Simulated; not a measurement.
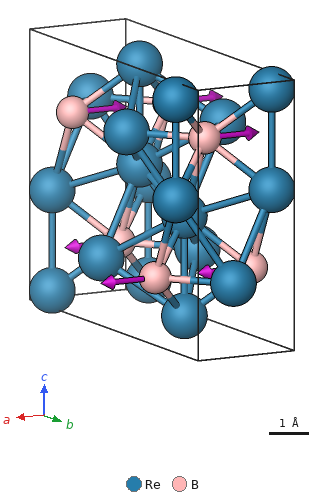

One vibrational mode of a crystal of Re3B at the zone centre. The purple arrows are the displacements of the atoms (eigenvector over the root of the mass), of arbitrary overall length and sign. Style: ball-and-stick. Shown: the conventional cell (2 times the calculation's cell), from a free direction. Lengths and directions refer to the drawn axes.

Computed with DFT LDA, scalar-relativistic, plane waves, PAW. (plane-wave cutoff 420 eV; k-point mesh 12 × 12 × 6; occupations fermi dirac; smearing width 0.15 eV; no spin polarisation)

The frequencies depend somewhat on the k-mesh and the smearing.

### What mode is this, and where does it lie in the spectrum?

This is the B₁g mode at 672 cm⁻¹, the highest optical level, Raman-active by symmetry. The Re (4c) and Re (8f) atoms hardly move; all motion is along a; atoms of one kind move against one another, with no net shift of their sublattice; the kinetic energy is shared as B 98 %, Re 2 %.

Timing: the LDA phonon run behind this took 29 min of wall time on 2 threads of Intel Xeon at 2.5 GHz (Skylake/Cascade Lake), with a peak memory of 3.9 GiB. The host was shared, so the time is rough. The program was a development build.
